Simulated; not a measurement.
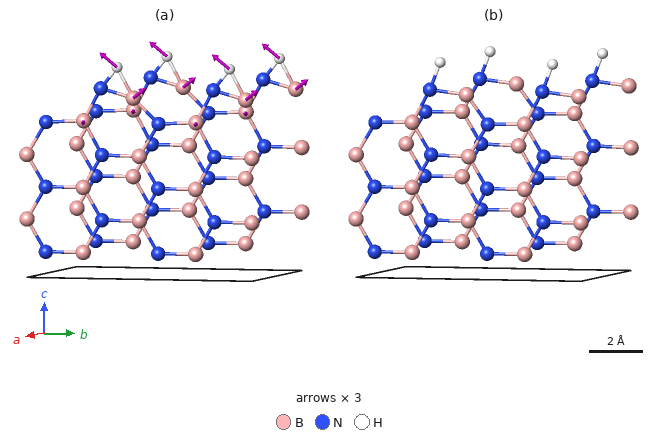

The structure of a slab of composition B6HN6 (cut from the R3m phase) before (left) and after (right) a constrained relaxation, at one scale. The purple arrows give the displacements, magnified 3 times.

Style: ball-and-stick. Shown: the 1 × 2 repeat of the cell, outlined in the plane, without the vacuum, from a free direction.

Case: H put at a bridge B-N site. The slab is the (1 1 0) face of BN with H on it. 6 atoms are held fixed.

The calculation used DFT PBEsol, scalar-relativistic, plane waves, PAW.

The input:
```yaml
crystal:
  lattice:
    - [3.7697979072, 0.0, 0.0]
    - [-1.6634819977, 4.0057209719, 0.0]
    - [0.0, 0.0, 25.2604866792]
  atoms:
    - { symbol: B, position: [0.0011289153, 0.5003763051, 0.3364939128] }
    - { symbol: "N", position: [0.0015720847, 0.1671906949, 0.3364939128] }
    - { symbol: B, position: [0.0011289153, 0.0003763051, 0.38606134] }
    - { symbol: "N", position: [0.0015720847, 0.6671906949, 0.38606134] }
    - { symbol: B, position: [0.0011289153, 0.5003763051, 0.4356287673] }
    - { symbol: "N", position: [0.0015720847, 0.1671906949, 0.4356287673] }
    - { symbol: B, position: [0.0003774459, -0.0012191432, 0.4844285724] }
    - { symbol: "N", position: [0.0022624062, 0.6668165474, 0.4854426806] }
    - { symbol: B, position: [0.0034928453, 0.5052138203, 0.5372865531] }
    - { symbol: "N", position: [-0.0005924872, 0.1692281629, 0.5344308579] }
    - { symbol: B, position: [0.0008127597, -0.0546046213, 0.5731459546] }
    - { symbol: "N", position: [0.0079814074, 0.6595830602, 0.587318344] }
    - { symbol: H, position: [0.0043970836, 0.8024892194, 0.6197801097], spin: 1.0 }
basis:
  ecutwfc: 420
kpoints:
  mp_grid: { grid: [8, 7, 1] }
hamiltonian:
  xc: pbesol
scf:
  occupations: { method: gaussian, width: 0.05 }
output:
  forces: true
  eigenvalues: true
  populations: true
  write_density: true
  write_potential: true
  elf: true
  volumetric_format: npy
magnetization:
  spin_polarized: true
relax:
  adjacent_minimum: "off"
  f_tol: 0.03
  max_steps: 70
  constraints: [{ sites: [0, 1, 2, 3, 4, 5] }]
efield:
  axis: 3
  dipole_correction: true
  ramp_width: 0.04
```

Run as
```bash
dft run input.yaml --threads 1 --pin off --max-ram 2560MiB --backend cpu --events-out ev --progress --plain --runs-dir out
```

Question: What changed between the two?

Answer: The run was cut off at its time limit before the relaxation converged, so the last structure is only a point on the way. After 2 geometry steps the energy has fallen by 1.313 eV per cell of the calculation. The largest force component left free by the constraints goes from 6.2 to 2.9 eV/Å. The atom that moves furthest is H13 (0.30 Å at 51° to the normal (+c side)). By element the largest moves are H 0.30 Å, B 0.21 Å, N 0.06 Å. The cell stays as it was. Some distances before and after: B11–H13 1.334 → 1.597 Å, B11–N12 1.301 → 1.418 Å, N12–H13 1.031 → 1.125 Å, N8–B9 1.486 → 1.434 Å. Among the angles between lasting bonds that change: N10–B11–N12 150.8° → 132.9°, B9–N12–B11 101.7° → 111.2°, B7–N10–B11 104.8° → 113.5°. The run took 5.6 min on 1 thread of Intel(R) Xeon(R) Platinum 8375C CPU @ 2.90GHz (Ice Lake), with other jobs on the host, peak memory 1 GiB.

Limits of the set-up: the periodic images lie only 3.8 Å apart, so the values are limited by the cell's size.
